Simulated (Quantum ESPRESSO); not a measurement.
## Electronic-structure run of Mo (part 2 of 2)

Mo (1 atom in the cell); Kohn-Sham DFT of a periodic cell, PBEsol, GBRV 1.5 PBEsol, no spin polarisation (Quantum ESPRESSO 7.5); cutoff 612.26 eV, 12×12×12 k-mesh, fermi-dirac of 0.05 eV. The structure derives from a Materials Project entry.

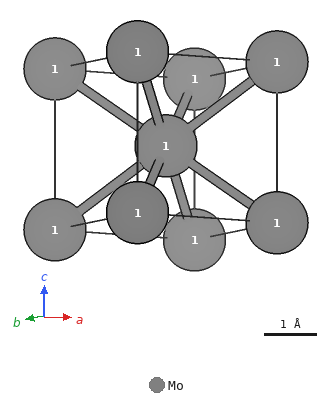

**Figure 1.** The input geometry (ball-and-stick view of the cell 2 times as large as that of the calculation, set on its symmetry axes, seen at an oblique angle; atoms are numbered from 1 in the order of the input). An atom can appear more than once, as a periodic image.

## Output, continued
```
   -40.3457 -13.8205 -13.7514 -13.7514  14.2065  19.4828  19.4828  19.7719
    21.7028  22.7233  36.1582  36.5281  36.5281

          k = 0.2887 0.2165 0.2165 (   539 PWs)   bands (ev):

   -40.1876 -14.6677 -13.9757 -13.8411  16.9394  18.0045  18.2002  22.3428
    22.8296  24.9108  35.1473  35.6866  37.4302

          k = 0.3608 0.2887 0.2165 (   540 PWs)   bands (ev):

   -40.1454 -14.7827 -14.1352 -13.8715  16.9753  17.7565  19.0408  22.5475
    23.0613  26.7939  33.1581  34.4146  36.0609

          k = 0.4330 0.3608 0.2165 (   542 PWs)   bands (ev):

   -40.1209 -14.8262 -14.2549 -13.8841  16.7959  17.6350  19.9535  22.7331
    23.1749  28.2241  31.3629  33.5770  35.5769

          k = 0.0000-0.0722 0.2165 (   556 PWs)   bands (ev):

   -40.3016 -14.0493 -13.8324 -13.7689  14.9785  19.1621  19.3909  20.5101
    21.1402  22.9439  36.5972  37.4180  37.8690

          k = 0.4330 0.2887 0.2887 (   544 PWs)   bands (ev):

   -40.1197 -14.7454 -14.3132 -13.9269  17.1245  18.0271  19.0756  22.7574
    23.1658  28.7384  31.5304  33.2124  35.5846

          k = 0.5052 0.3608 0.2887 (   549 PWs)   bands (ev):

   -40.1103 -14.6787 -14.4365 -13.9428  17.1138  18.1740  19.1602  22.9141
    23.1446  30.0644  30.5821  32.2673  35.6847

          k = 0.0000-0.1443 0.2887 (   558 PWs)   bands (ev):

   -40.2410 -14.3759 -13.9413 -13.7692  15.8408  18.6698  19.1803  21.2094
    21.7814  23.1398  35.8345  36.9428  39.7572

          k = 0.0722-0.0722 0.2887 (   557 PWs)   bands (ev):

   -40.2503 -14.2727 -13.9240 -13.8235  15.8093  19.0013  19.1307  20.7363
    21.4050  23.2613  36.6881  37.1412  38.9914

          k =-0.0000-0.2165 0.3608 (   550 PWs)   bands (ev):

   -40.1796 -14.6934 -14.0482 -13.7681  16.1222  18.2216  19.5460  21.7654
    23.3354  23.4194  34.2780  35.5676  40.3755

          k = 0.0722-0.1443 0.3608 (   549 PWs)   bands (ev):

   -40.1904 -14.5519 -14.0477 -13.8367  16.4625  18.4756  19.0588  21.0521
    22.7591  23.6610  35.0432  36.8075  39.9417

          k = 0.0000-0.2887 0.4330 (   545 PWs)   bands (ev):

   -40.1343 -14.9201 -14.1252 -13.7672  15.9368  17.9181  20.3301  22.0754
    24.1607  24.7918  32.8800  34.0597  38.3489

          k = 0.0722-0.2165 0.4330 (   551 PWs)   bands (ev):

   -40.1381 -14.7929 -14.1580 -13.8379  16.4454  18.2355  19.3281  21.6153
    23.6067  25.0051  33.5413  35.4108  38.5572

          k = 0.1443-0.1443 0.4330 (   545 PWs)   bands (ev):

   -40.1395 -14.7113 -14.2014 -13.8691  16.9497  17.9444  19.1952  21.3046
    23.2647  25.2097  33.9094  36.0682  38.9931

          k =-0.8660-0.3608-0.3608 (   548 PWs)   bands (ev):

   -40.1177 -15.0019 -14.1533 -13.7669  15.8233  17.8115  20.7580  21.9971
    24.7697  25.4461  32.0525  33.5844  37.3921

          k =-0.7939-0.2887-0.3608 (   545 PWs)   bands (ev):

   -40.1077 -14.9304 -14.2213 -13.8371  16.2358  18.1167  19.7299  21.7222
    24.3983  26.4681  32.0586  34.4615  37.1488

          k =-0.7217-0.2165-0.3608 (   547 PWs)   bands (ev):

   -40.1019 -14.8127 -14.3411 -13.8780  16.9408  17.9570  19.0779  21.8059
    23.5868  27.2894  32.3661  34.5485  38.0566

          k =-0.7217-0.2887-0.2887 (   545 PWs)   bands (ev):

   -40.0881 -14.8457 -14.3973 -13.8795  16.8277  18.1538  18.9166  21.9656
    23.9028  28.5996  31.2539  33.7225  37.8499

          k =-0.6495-0.2165-0.2887 (   551 PWs)   bands (ev):

   -40.0810 -14.7414 -14.5410 -13.8902  17.4450  17.8383  18.4887  22.5106
    23.3301  29.7121  31.2334  32.5694  39.4139

          k = 0.2887 0.2887 0.2887 (   535 PWs)   bands (ev):

   -40.1512 -14.7496 -14.0056 -14.0056  17.7773  17.7773  18.0077  22.8394
    22.8394  26.9129  34.1470  34.6928  34.6928

          k = 0.3608 0.3608 0.2887 (   539 PWs)   bands (ev):

   -40.1246 -14.7369 -14.2018 -14.0276  17.5590  17.6754  18.9714  22.9460
    23.1031  28.6943  31.7800  33.9288  34.0499

          k = 0.4330 0.4330 0.2887 (   540 PWs)   bands (ev):

   -40.1148 -14.6997 -14.3068 -14.0356  17.4635  17.6488  19.4313  23.0043
    23.1825  29.6996  30.5963  33.6479  33.7493

          k = 0.0000 0.0000 0.2887 (   555 PWs)   bands (ev):

   -40.2599 -14.1180 -13.9160 -13.9160  15.6884  19.6095  19.6095  20.0181
    20.5359  23.3752  37.4642  37.8288  38.9189

          k = 0.4330 0.3608 0.3608 (   539 PWs)   bands (ev):

   -40.1126 -14.5944 -14.3536 -14.1239  17.6169  18.1765  18.7930  23.1120
    23.1800  30.1589  30.9345  32.4543  33.8357

          k = 0.0000-0.0722 0.3608 (   554 PWs)   bands (ev):

   -40.2025 -14.3649 -14.0283 -13.9556  16.4868  18.8945  19.4187  20.2918
    21.5763  23.7055  35.9911  37.8447  39.8906

          k =-0.0000-0.1443 0.4330 (   549 PWs)   bands (ev):

   -40.1445 -14.6470 -14.1384 -13.9513  16.7585  18.5187  19.0536  21.0265
    23.1226  24.2725  34.5686  36.9770  39.0179

          k = 0.0722-0.0722 0.4330 (   550 PWs)   bands (ev):

   -40.1469 -14.5461 -14.1602 -14.0131  17.0513  18.1024  19.6583  20.5622
    22.5645  24.2776  35.1298  37.7314  39.5483

          k = 0.0000-0.2165 0.5052 (   547 PWs)   bands (ev):

   -40.1017 -14.8531 -14.2178 -13.9435  16.4870  18.7875  18.8089  21.2449
    24.6179  25.6082  32.9396  35.8631  37.1084

          k = 0.0722-0.1443 0.5052 (   550 PWs)   bands (ev):

   -40.0983 -14.7319 -14.2844 -14.0169  17.0326  17.8629  19.3998  21.1847
    23.6023  25.7380  33.8454  36.2151  38.0521

          k =-0.8660-0.2887-0.2887 (   546 PWs)   bands (ev):

   -40.0859 -14.9279 -14.2467 -13.9403  16.3363  18.6922  19.0208  21.1681
    25.3030  26.6515  31.7514  35.5848  36.2028

          k =-0.7939-0.2165-0.2887 (   547 PWs)   bands (ev):

   -40.0700 -14.8436 -14.3553 -14.0126  16.7149  18.1759  19.0419  21.3832
    24.5499  27.6526  31.8929  34.8776  37.4906

          k =-0.7217-0.1443-0.2887 (   551 PWs)   bands (ev):

   -40.0642 -14.7610 -14.4601 -14.0269  17.2588  17.4564  19.0506  22.0303
    23.7404  28.0249  32.3936  34.0840  38.8543

          k =-0.7217-0.2165-0.2165 (   551 PWs)   bands (ev):

   -40.0517 -14.7491 -14.5506 -14.0264  17.1236  17.6520  18.7150  22.4930
    23.8416  29.9598  31.0460  32.7627  39.3389

          k = 0.4330 0.4330 0.4330 (   544 PWs)   bands (ev):

   -40.1100 -14.3684 -14.3684 -14.3684  18.2460  18.2460  18.2460  23.2129
    23.2129  30.1572  32.2069  32.2069  32.2069

          k = 0.0000 0.0000 0.4330 (   554 PWs)   bands (ev):

   -40.1496 -14.4081 -14.1451 -14.1451  17.0835  18.2195  20.2309  20.2309
    21.7037  24.1577  35.8520  38.8377  39.1441

          k =-0.0000-0.0722 0.5052 (   548 PWs)   bands (ev):

   -40.0962 -14.5892 -14.2596 -14.1890  17.1984  17.5391  20.3074  20.8410
    22.9059  24.9483  35.3325  37.3967  37.6528

          k = 0.0000-0.1443 0.5774 (   546 PWs)   bands (ev):

   -40.0568 -14.7607 -14.3420 -14.1780  16.7321  17.5262  20.1518  21.1216
    24.3940  26.6511  33.1341  35.4817  37.5899

          k = 0.0722-0.0722 0.5774 (   540 PWs)   bands (ev):

   -40.0519 -14.6779 -14.4002 -14.2286  16.8836  17.1398  20.4205  21.6639
    23.6673  26.3969  34.1076  35.1407  37.9668

          k =-0.8660-0.2165-0.2165 (   548 PWs)   bands (ev):

   -40.0423 -14.8253 -14.3719 -14.1713  16.5371  17.5521  20.0836  21.1350
    25.1135  28.1930  31.3163  34.5882  37.8097

          k =-0.7939-0.1443-0.2165 (   541 PWs)   bands (ev):

   -40.0262 -14.7437 -14.4924 -14.2231  16.5733  17.0058  20.2513  22.2310
    24.4388  28.5975  31.7674  33.4286  38.9771

          k =-0.7217-0.1443-0.1443 (   541 PWs)   bands (ev):

   -40.0150 -14.6509 -14.6509 -14.2224  16.6624  16.6624  20.1402  23.6435
    23.6435  31.0263  31.0263  31.0704  40.1421

          k =-0.0000-0.0000 0.5774 (   534 PWs)   bands (ev):

   -40.0474 -14.5725 -14.3781 -14.3781  16.7544  17.0046  21.5286  21.5286
    23.0709  25.7539  35.4792  35.4792  36.9856

          k = 0.0000-0.0722 0.6495 (   538 PWs)   bands (ev):

   -40.0115 -14.6681 -14.4635 -14.4047  16.2935  16.6062  21.8523  22.1460
    24.2013  27.3473  32.9336  33.6004  38.5256

          k =-0.8660-0.1443-0.1443 (   540 PWs)   bands (ev):

   -39.9983 -14.7209 -14.4945 -14.3958  16.1426  16.4371  21.8554  22.3143
    24.9306  29.1723  30.7646  32.7017  39.6157

          k =-0.7939-0.0722-0.1443 (   535 PWs)   bands (ev):

   -39.9880 -14.6669 -14.5778 -14.4213  16.0354  16.1792  22.0012  23.4701
    24.4636  29.1483  31.4261  31.5793  39.9636

          k = 0.0000 0.0000 0.7217 (   534 PWs)   bands (ev):

   -39.9781 -14.6155 -14.5509 -14.5509  15.8208  15.9962  23.4037  23.4037
    24.2608  28.2440  31.7300  31.7300  39.5244

          k =-0.8660-0.0722-0.0722 (   526 PWs)   bands (ev):

   -39.9659 -14.6432 -14.5825 -14.5565  15.6827  15.7395  23.7218  23.9169
    24.8007  29.6108  30.1159  30.7743  40.5521

          k =-0.8660-0.8660-0.8660 (   490 PWs)   bands (ev):

   -39.9538 -14.6142 -14.6142 -14.6142  15.5021  15.5021  24.7540  24.7540
    24.7540  29.7198  29.7198  29.7198  40.0476

     the Fermi energy is    20.7826 ev

!    total energy              =    -139.33999173 Ry
     estimated scf accuracy    <          6.5E-11 Ry
     smearing contrib. (-TS)   =      -0.00018442 Ry
     internal energy E=F+TS    =    -139.33980731 Ry

     The total energy is F=E-TS. E is the sum of the following terms:
     one-electron contribution =     -18.86866253 Ry
     hartree contribution      =      17.88550862 Ry
     xc contribution           =     -19.19560228 Ry
     ewald contribution        =    -119.16105111 Ry

     convergence has been achieved in   8 iterations

     negative rho (up, down):  7.294E-06 0.000E+00

     Forces acting on atoms (cartesian axes, Ry/au):

     atom    1 type  1   force =     0.00000000    0.00000000    0.00000000

     Total force =     0.000000     Total SCF correction =     0.000000

     Computing stress (Cartesian axis) and pressure

     negative rho (up, down):  7.294E-06 0.000E+00
          total   stress  (Ry/bohr**3)                   (kbar)     P=     -104.10
  -0.00070769  -0.00000000  -0.00000000         -104.10       -0.00       -0.00
  -0.00000000  -0.00070769  -0.00000000           -0.00     -104.10       -0.00
   0.00000000  -0.00000000  -0.00070769            0.00       -0.00     -104.10

=------------------------------------------------------------------------------=
   JOB DONE.
=------------------------------------------------------------------------------=
```

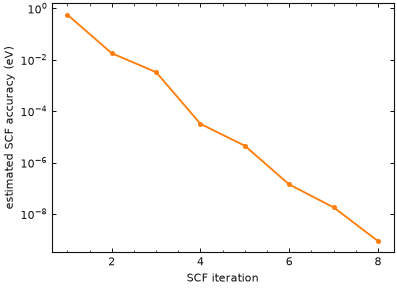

**Figure 2.** Convergence of the self-consistent field: estimated SCF accuracy against the iteration. The field takes 8 iterations in all.

The run was set up as follows.

## Input
```
&CONTROL
  calculation = 'scf'
  prefix = 'pwscf'
  outdir = './tmp'
  pseudo_dir = './pseudo'
  tprnfor = .true.
  tstress = .true.
  disk_io = 'low'
/
&SYSTEM
  ibrav = 0
  nat = 1
  ntyp = 1
  ecutwfc = 45
  ecutrho = 360
  nbnd = 13
  occupations = 'smearing'
  smearing = 'fd'
  degauss = 0.00367493
/
&ELECTRONS
  conv_thr = 2d-10
  electron_maxstep = 120
  mixing_beta = 0.5
/
ATOMIC_SPECIES
Mo    95.9500 mo_pbesol_v1.uspp.F.UPF
CELL_PARAMETERS angstrom
  -1.5838089719    1.5838089719    1.5838089719
   1.5838089719   -1.5838089719    1.5838089719
   1.5838089719    1.5838089719   -1.5838089719
ATOMIC_POSITIONS crystal
Mo     0.0000000000    0.0000000000    0.0000000000
K_POINTS automatic
12 12 12 0 0 0
```

## File bands.in
```
&CONTROL
  calculation = 'bands'
  prefix = 'pwscf'
  outdir = './tmp'
  pseudo_dir = './pseudo'
  disk_io = 'low'
  verbosity = 'high'
/
&SYSTEM
  ibrav = 0
  nat = 1
  ntyp = 1
  ecutwfc = 45
  ecutrho = 360
  nbnd = 13
  occupations = 'smearing'
  smearing = 'fd'
  degauss = 0.00367493
/
&ELECTRONS
  conv_thr = 1d-08
  electron_maxstep = 120
  mixing_beta = 0.5
  diago_full_acc = .true.
  startingwfc = 'random'
/
ATOMIC_SPECIES
Mo    95.9500 mo_pbesol_v1.uspp.F.UPF
CELL_PARAMETERS angstrom
  -1.5838089719    1.5838089719    1.5838089719
   1.5838089719   -1.5838089719    1.5838089719
   1.5838089719    1.5838089719   -1.5838089719
ATOMIC_POSITIONS crystal
Mo     0.0000000000    0.0000000000    0.0000000000
K_POINTS crystal
60
 0.0000000000  0.0000000000  0.0000000000 1
 0.0416666667 -0.0416666667  0.0416666667 1
 0.0833333333 -0.0833333333  0.0833333333 1
 0.1250000000 -0.1250000000  0.1250000000 1
 0.1666666667 -0.1666666667  0.1666666667 1
 0.2083333333 -0.2083333333  0.2083333333 1
 0.2500000000 -0.2500000000  0.2500000000 1
 0.2916666667 -0.2916666667  0.2916666667 1
 0.3333333333 -0.3333333333  0.3333333333 1
 0.3750000000 -0.3750000000  0.3750000000 1
 0.4166666667 -0.4166666667  0.4166666667 1
 0.4583333333 -0.4583333333  0.4583333333 1
 0.5000000000 -0.5000000000  0.5000000000 1
 0.4375000000 -0.4375000000  0.5000000000 1
 0.3750000000 -0.3750000000  0.5000000000 1
 0.3125000000 -0.3125000000  0.5000000000 1
 0.2500000000 -0.2500000000  0.5000000000 1
 0.1875000000 -0.1875000000  0.5000000000 1
 0.1250000000 -0.1250000000  0.5000000000 1
 0.0625000000 -0.0625000000  0.5000000000 1
 0.0000000000  0.0000000000  0.5000000000 1
 0.0000000000  0.0000000000  0.4444444444 1
 0.0000000000  0.0000000000  0.3888888889 1
 0.0000000000  0.0000000000  0.3333333333 1
 0.0000000000  0.0000000000  0.2777777778 1
 0.0000000000  0.0000000000  0.2222222222 1
 0.0000000000  0.0000000000  0.1666666667 1
 0.0000000000  0.0000000000  0.1111111111 1
 0.0000000000  0.0000000000  0.0555555556 1
 0.0000000000  0.0000000000  0.0000000000 1
 0.0227272727  0.0227272727  0.0227272727 1
 0.0454545455  0.0454545455  0.0454545455 1
 0.0681818182  0.0681818182  0.0681818182 1
 0.0909090909  0.0909090909  0.0909090909 1
 0.1136363636  0.1136363636  0.1136363636 1
 0.1363636364  0.1363636364  0.1363636364 1
 0.1590909091  0.1590909091  0.1590909091 1
 0.1818181818  0.1818181818  0.1818181818 1
 0.2045454545  0.2045454545  0.2045454545 1
 0.2272727273  0.2272727273  0.2272727273 1
 0.2500000000  0.2500000000  0.2500000000 1
 0.2708333333  0.1875000000  0.2708333333 1
 0.2916666667  0.1250000000  0.2916666667 1
 0.3125000000  0.0625000000  0.3125000000 1
 0.3333333333  0.0000000000  0.3333333333 1
 0.3541666667 -0.0625000000  0.3541666667 1
 0.3750000000 -0.1250000000  0.3750000000 1
 0.3958333333 -0.1875000000  0.3958333333 1
 0.4166666667 -0.2500000000  0.4166666667 1
 0.4375000000 -0.3125000000  0.4375000000 1
 0.4583333333 -0.3750000000  0.4583333333 1
 0.4791666667 -0.4375000000  0.4791666667 1
 0.5000000000 -0.5000000000  0.5000000000 1
 0.2500000000  0.2500000000  0.2500000000 1
 0.2083333333  0.2083333333  0.2916666667 1
 0.1666666667  0.1666666667  0.3333333333 1
 0.1250000000  0.1250000000  0.3750000000 1
 0.0833333333  0.0833333333  0.4166666667 1
 0.0416666667  0.0416666667  0.4583333333 1
 0.0000000000  0.0000000000  0.5000000000 1
```

Launched with:
```bash
OMP_NUM_THREADS=1 mpirun -n 2 pw.x -nk 2 -in pw.in > pw.out
OMP_NUM_THREADS=1 mpirun -n 2 pw.x -nk 2 -in bands.in > bands.out
```

## Summary

- outcome: converged
- space group (tolerance 0.01 Å): Im-3m (229)
- electrons treated: 14
- free energy: −1895.8172 eV
- Fermi energy: 20.783 eV
- gap on the k-point mesh: none (metallic)
- pressure: −10.41 GPa
- largest force (length of the vector): under 0.001 eV/Å
- hardware: 2 threads of Intel Xeon @ 2.90GHz (Ice Lake), 16 GiB of memory available, shared host
- wall time: 8.1 s (CPU time 15 s)
- peak memory: 0.18 GiB

## Remarks

Notes on the run: negative rho. The cell is under a tension of 10.4 GPa at this level, so it is not at its volume of zero pressure.
